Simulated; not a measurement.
**What a change does: single-point calculation on MoSi₂**

System: MoSi₂ (I4/mmm, 3 atoms in the cell).
Method of the first run: Kohn-Sham DFT of a periodic cell, PBEsol, all-electron LAPW, scalar-relativistic, spin-polarised.

The structure derives from an entry of the Crystallography Open Database. Text and figures count atoms from 1; the logs count them from 0 in places.

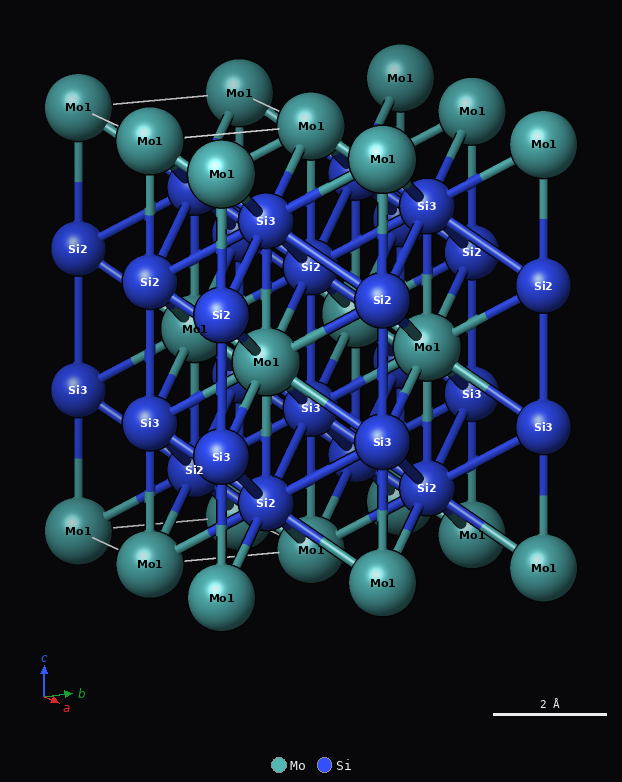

Fig. 1: The structure (ball-and-stick view of the cell 2 times as large as that of the calculation, set on its symmetry axes, repeated 2 × 2 × 1, seen slightly off an axis; atoms are numbered from 1 in the order of the input).

## Input, the first run
```yaml
crystal:
  lattice:
    - [-1.5673377739, 1.5673377739, 3.8502632003]
    - [1.5673377739, -1.5673377739, 3.8502632003]
    - [1.5673377739, 1.5673377739, -3.8502632003]
  atoms:
    - { symbol: Mo, position: [0.0, 0.0, 0.0], spin: 1.0 }
    - { symbol: Si, position: [0.667, 0.667, 0.0] }
    - { symbol: Si, position: [0.333, 0.333, 0.0] }
kpoints:
  mp_grid: { grid: [12, 12, 12] }
scf:
  occupations: { method: gaussian, width: 0.15 }
  lower_state_search: "off"
hamiltonian:
  xc: pbesol
  pseudopotentials: { kind: all_electron, lapw: { basis_error: 0.001 } }
magnetization:
  spin_polarized: true
  initial_magnetization: 1.0
  spin_locking: { lock_magnetization: hard }
output:
  forces: true
  stress: true
  eigenvalues: true
```

Command:
```bash
dft run input.yaml --threads 2 --pin off --max-ram 6144MiB --backend cpu --events-out ev --progress --plain --runs-dir out
```

Hardware: 2 threads of Arm Neoverse V1, 24 GiB of memory available, shared host.

## Output, shortened to warnings, some set-up lines, iterations and results (the first run)
```
Basis set: ecut = 234.1485309923259 eV, 309 PW (Γ), FFT grids on a1+a3, a2+a3, a3, exchange–correlation at level 2
Symmetry: 16 space group operations
k-points: 163 of 1728
Initial density: superposition of atomic densities (chi_scale 0.1, normalization cell)
[...]
SCF iter   1: F=—  HF=-125877.042758 eV  |F-HF|=—  |Δ(HF+E_count)|=         —  Δρ=2.69e-2 (↑2.69e-2 ↓1.94e-2)  dr2=9.58e-1  dr2_m=9.28e-3  M=1.000 μB ∫|m|=1.000 μB  β_m=0.30  …
SCF iter   2: F=—  HF=-125876.249405 eV  |F-HF|=—  |Δ(HF+E_count)|=   7.93e-1  Δρ=1.04e-2 (↑1.04e-2 ↓1.02e-2)  dr2=8.78e-2  dr2_m=2.80e-3  M=1.000 μB ∫|m|=1.000 μB  β_m=0.33  …
SCF iter   3: F=—  HF=-125876.204229 eV  |F-HF|=—  |Δ(HF+E_count)|=         —  Δρ=7.64e-3 (↑6.75e-3 ↓7.64e-3)  dr2=5.68e-2  dr2_m=1.20e-3  M=1.000 μB ∫|m|=1.001 μB  β_m=0.66  …
SCF iter   4: F=—  HF=-125876.184047 eV  |F-HF|=—  |Δ(HF+E_count)|=   2.02e-2  Δρ=2.34e-3 (↑2.23e-3 ↓2.34e-3)  dr2=6.29e-3  dr2_m=9.17e-5  M=1.000 μB ∫|m|=1.001 μB  β_m=0.80  …
SCF iter   5: F=—  HF=-125876.182754 eV  |F-HF|=—  |Δ(HF+E_count)|=   1.29e-3  Δρ=5.91e-4 (↑5.91e-4 ↓5.45e-4)  dr2=5.42e-4  dr2_m=1.65e-6  M=1.000 μB ∫|m|=1.001 μB  β_m=0.85  …
SCF iter   6: F=—  HF=-125876.182599 eV  |F-HF|=—  |Δ(HF+E_count)|=   1.55e-4  Δρ=1.26e-4 (↑1.26e-4 ↓1.25e-4)  dr2=2.58e-5  dr2_m=2.62e-7  M=1.000 μB ∫|m|=1.001 μB  β_m=0.92  …
SCF iter   7: F=—  HF=-125876.182605 eV  |F-HF|=—  |Δ(HF+E_count)|=   5.64e-6  Δρ=8.48e-5 (↑8.48e-5 ↓8.43e-5)  dr2=2.39e-5  dr2_m=2.77e-9  M=1.000 μB ∫|m|=1.001 μB  β_m=0.93  …
SCF iter   8: F=—  HF=-125876.182599 eV  |F-HF|=—  |Δ(HF+E_count)|=   6.00e-6  Δρ=2.60e-5 (↑2.51e-5 ↓2.60e-5)  dr2=1.90e-6  dr2_m=4.36e-9  M=1.000 μB ∫|m|=1.001 μB  β_m=0.83  …
SCF iter   9: F=—  HF=-125876.182598 eV  |F-HF|=—  |Δ(HF+E_count)|=   3.74e-7  Δρ=6.83e-6 (↑6.83e-6 ↓6.79e-6)  dr2=1.30e-7  dr2_m=4.11e-10  M=1.000 μB ∫|m|=1.001 μB  β_m=0.83 …
SCF iter  10: F=-125876.182598 eV  HF=-125876.182598 eV  |F-HF|=3.07e-8  |Δ(HF+E_count)|=   2.97e-9  Δρ=2.97e-6 (↑2.97e-6 ↓2.57e-6)  dr2=2.85e-8  dr2_m=3.81e-11  M=1.000 μB …
SCF 1 converged in 10 iterations: F = -125876.182598 eV  dr2 = 2.85e-8
SCF converged after 10 iterations
Stability checked in part: among states of this total moment the steps that led to this state did not find it unstable. No probe was made; neither looks for a lower state of another moment (fixed_total_moment; see scf.lower_state_search)
Magnetization: 1.0000 μB (27.5000 up, 26.5000 down)
Absolute magnetization: 1.0009 μB (∫|ρ↑−ρ↓|)
Spin contamination: 0.0011 ħ² per cell (⟨S²⟩ above its minimum at these occupations)
Per-site moments (μB) at R_I (Å): [(0.6777654659167069, 1.4110067509401325), (0.0935384674618529, 1.151581803845328), (0.0935384674618529, 1.151581803845328)]
Free energy (F): -125876.182598 eV
Harris-Foulkes:  -125876.182598 eV  (|F-HF|=3.07e-8)
Internal energy: -125876.169066 eV  (E = F + TS)
E sigma→0 (E₀):  -125876.175832 eV
Entropy (-TS):   -0.013532 eV (-4.511 meV/atom)
Fermi energy:    19.371874 (↑ 20.636488, ↓ 18.107261) eV
--- Per-component energies (eV) ---
  E_band       = -5394.406222
  E_kinetic    = 129916.995346
  E_xc         = -4426.129707
  E_electrostatic = -251367.034706  (all electrons and nuclei)
  E_smearing   = -0.013532  (= −TS)
  E_closure    = 0.000000  (closes the sum)
  E_atoms      = -125851.974525  (free atoms, spherical and without spin; not in F)
  Σ components = -125876.182598   (vs F -125876.182598, Δ=0.00e0)
  Basis errors (estimates in eV, not in F): energy 3.2e-4 per atom: plane waves 2.8e-4 (1.5e-4 summed), levels above the bands 2.5e-306, relativity 1.2e-8, radial functions 4.3e-5, core shells 6.0e-8; eigenvalues (radial functions only) 1.2e-6; not estimated: angular momenta, meshes, grids; target …
--- Forces (eV/Å), atoms counted from 1 ---
  atom   1  Mo     0.00000000    -0.00000000    -0.00000000
  atom   2  Si    -0.00000000    -0.00000000     0.24266944
  atom   3  Si     0.00000000    -0.00000000    -0.24266944
  max |Σ_I F_I| component: 5.55e-17 eV/Å
--- Stress (GPa, compression-positive) ---
       14.745129       0.000000       0.000000
        0.000000      14.745129       0.000000
        0.000000       0.000000      23.953962
  P = ⅓ Tr σ = 17.8147 GPa (178.147 kbar)
```

The input of the second run differs as follows (lines with − go, lines with + come):
```diff
-    - [-1.5673377739, 1.5673377739, 3.8502632003]
-    - [1.5673377739, -1.5673377739, 3.8502632003]
-    - [1.5673377739, 1.5673377739, -3.8502632003]
+    - [-1.6, 1.6, 3.9305]
+    - [1.6, -1.6, 3.9305]
+    - [1.6, 1.6, -3.9305]
```

How does the second run compare with the first run?

The total moment is fixed by the input in the first run and the second run, so the state need not be the lowest. With the same functional and potentials, the second run lies 48.7 meV per atom lower. The pressure goes from 17.81 to 2.41 GPa. The largest force goes from 0.243 to 0.101 eV/Å. The volume per atom goes from 12.61 to 13.42 Å³. The cell is scaled evenly with the atoms at fixed fractional positions, so −ΔP/Δ ln V estimates the bulk modulus midway between the two volumes: about 250 GPa. The SCF takes 9 iterations against 10.

## Output, shortened to warnings, some set-up lines, iterations and results (the second run)
```
Basis set: ecut = 222.9288497515652 eV, 309 PW (Γ), FFT grids on a1+a3, a2+a3, a3, exchange–correlation at level 2
Symmetry: 16 space group operations
k-points: 163 of 1728
Initial density: superposition of atomic densities (chi_scale 0.1, normalization cell)
[...]
SCF iter   1: F=—  HF=-125877.261437 eV  |F-HF|=—  |Δ(HF+E_count)|=         —  Δρ=2.59e-2 (↑2.59e-2 ↓1.89e-2)  dr2=1.02e0  dr2_m=8.27e-3  M=1.000 μB ∫|m|=1.000 μB  β_m=0.30  …
SCF iter   2: F=—  HF=-125876.393238 eV  |F-HF|=—  |Δ(HF+E_count)|=   8.68e-1  Δρ=9.78e-3 (↑9.22e-3 ↓9.78e-3)  dr2=8.78e-2  dr2_m=2.10e-3  M=1.000 μB ∫|m|=1.001 μB  β_m=0.32  …
SCF iter   3: F=—  HF=-125876.355539 eV  |F-HF|=—  |Δ(HF+E_count)|=         —  Δρ=7.55e-3 (↑6.55e-3 ↓7.55e-3)  dr2=6.55e-2  dr2_m=1.01e-3  M=1.000 μB ∫|m|=1.001 μB  β_m=0.66  …
SCF iter   4: F=—  HF=-125876.332664 eV  |F-HF|=—  |Δ(HF+E_count)|=   2.29e-2  Δρ=2.92e-3 (↑2.63e-3 ↓2.92e-3)  dr2=1.02e-2  dr2_m=1.45e-4  M=1.000 μB ∫|m|=1.001 μB  β_m=0.76  …
SCF iter   5: F=—  HF=-125876.329105 eV  |F-HF|=—  |Δ(HF+E_count)|=   3.56e-3  Δρ=7.38e-4 (↑7.38e-4 ↓6.74e-4)  dr2=7.83e-4  dr2_m=6.15e-6  M=1.000 μB ∫|m|=1.001 μB  β_m=0.81  …
SCF iter   6: F=—  HF=-125876.328799 eV  |F-HF|=—  |Δ(HF+E_count)|=   3.06e-4  Δρ=1.19e-4 (↑1.19e-4 ↓1.13e-4)  dr2=2.44e-5  dr2_m=1.16e-7  M=1.000 μB ∫|m|=1.001 μB  β_m=0.91  …
SCF iter   7: F=—  HF=-125876.328804 eV  |F-HF|=—  |Δ(HF+E_count)|=   4.26e-6  Δρ=7.32e-5 (↑7.32e-5 ↓7.06e-5)  dr2=1.79e-5  dr2_m=5.09e-9  M=1.000 μB ∫|m|=1.001 μB  β_m=0.95  …
SCF iter   8: F=—  HF=-125876.328800 eV  |F-HF|=—  |Δ(HF+E_count)|=   3.93e-6  Δρ=1.04e-5 (↑1.04e-5 ↓1.04e-5)  dr2=2.02e-7  dr2_m=5.21e-10  M=1.000 μB ∫|m|=1.001 μB  β_m=0.94 …
SCF iter   9: F=-125876.328800 eV  HF=-125876.328800 eV  |F-HF|=1.04e-8  |Δ(HF+E_count)|=   1.89e-7  Δρ=3.15e-6 (↑3.15e-6 ↓3.15e-6)  dr2=2.44e-8  dr2_m=1.71e-11  M=1.000 μB …
SCF 1 converged in 9 iterations: F = -125876.328800 eV  dr2 = 2.44e-8
SCF converged after 9 iterations
Stability checked in part: among states of this total moment the steps that led to this state did not find it unstable. No probe was made; neither looks for a lower state of another moment (fixed_total_moment; see scf.lower_state_search)
Magnetization: 1.0000 μB (24.5000 up, 23.5000 down)
Absolute magnetization: 1.0012 μB (∫|ρ↑−ρ↓|)
Spin contamination: 0.0015 ħ² per cell (⟨S²⟩ above its minimum at these occupations)
Per-site moments (μB) at R_I (Å): [(0.7033409580275922, 1.4458284517600541), (0.08710242636060084, 1.170162661263746), (0.08710242636060084, 1.170162661263746)]
Free energy (F): -125876.328800 eV
Harris-Foulkes:  -125876.328800 eV  (|F-HF|=1.04e-8)
Internal energy: -125876.314674 eV  (E = F + TS)
E sigma→0 (E₀):  -125876.321737 eV
Entropy (-TS):   -0.014125 eV (-4.708 meV/atom)
Fermi energy:    18.041528 (↑ 19.195124, ↓ 16.887931) eV
--- Per-component energies (eV) ---
  E_band       = -3324.119693
  E_kinetic    = 129906.462248
  E_xc         = -4423.415092
  E_electrostatic = -251359.361830  (all electrons and nuclei)
  E_smearing   = -0.014125  (= −TS)
  E_closure    = 0.000000  (closes the sum)
  E_atoms      = -125851.974525  (free atoms, spherical and without spin; not in F)
  Σ components = -125876.328800   (vs F -125876.328800, Δ=0.00e0)
  Basis errors (estimates in eV, not in F): energy 3.2e-4 per atom: plane waves 2.8e-4 (1.5e-4 summed), levels above the bands 4.0e-269, relativity 1.0e-8, radial functions 4.5e-5, core shells 9.1e-7; eigenvalues (radial functions only) 1.8e-6; not estimated: angular momenta, meshes, grids; target …
--- Forces (eV/Å), atoms counted from 1 ---
  atom   1  Mo     0.00000000    -0.00000000     0.00000000
  atom   2  Si    -0.00000000    -0.00000000     0.10067709
  atom   3  Si     0.00000000     0.00000000    -0.10067709
  max |Σ_I F_I| component: 5.55e-17 eV/Å
--- Stress (GPa, compression-positive) ---
        0.323672       0.000000       0.000000
        0.000000       0.323672      -0.000000
        0.000000      -0.000000       6.582885
  P = ⅓ Tr σ = 2.4101 GPa (24.101 kbar)
```

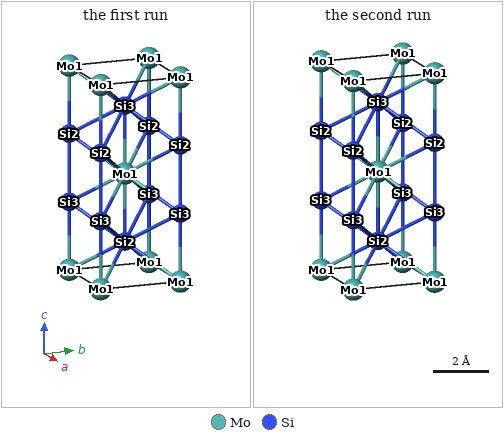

Fig. 2: The two input geometries at one scale (ball-and-stick view of the cell 2 times as large as that of the calculation, set on its symmetry axes, seen slightly off an axis). The atoms keep their places relative to the cell (all moves are under 0.005 Å). The drawn cell changes as follows: a = b 3.135 → 3.200 Å (+2.1 %), c 7.701 → 7.861 Å (+2.1 %); the volume changes by +6.4 %. Among the contacts that change: Si2–Si3 2.572 → 2.626 Å, Mo1–Si2 2.563 → 2.616 Å.

## The two runs side by side

```tsv
quantity	the first run	the second run
outcome	converged	converged
free energy per atom (eV)	−41958.7275	−41958.7763
energy per atom, smearing taken to zero (eV)	−41958.7253	−41958.7739
gap on the mesh (eV)	0.00	0.00
net moment of the cell (μB)	1.00	1.00
absolute moment of the cell (μB)	1.00	1.00
pressure (GPa)	17.81	2.41
volume per atom (Å³)	12.61	13.42
largest force (eV/Å)	0.243	0.101
SCF iterations	10	9
irreducible k-points	163	163
plane waves at Γ	309	309
wall time (shared host)	57 s	49 s
```

For the first run: The cell is under a pressure of 17.8 GPa at this level, so it is not at its volume of zero pressure.
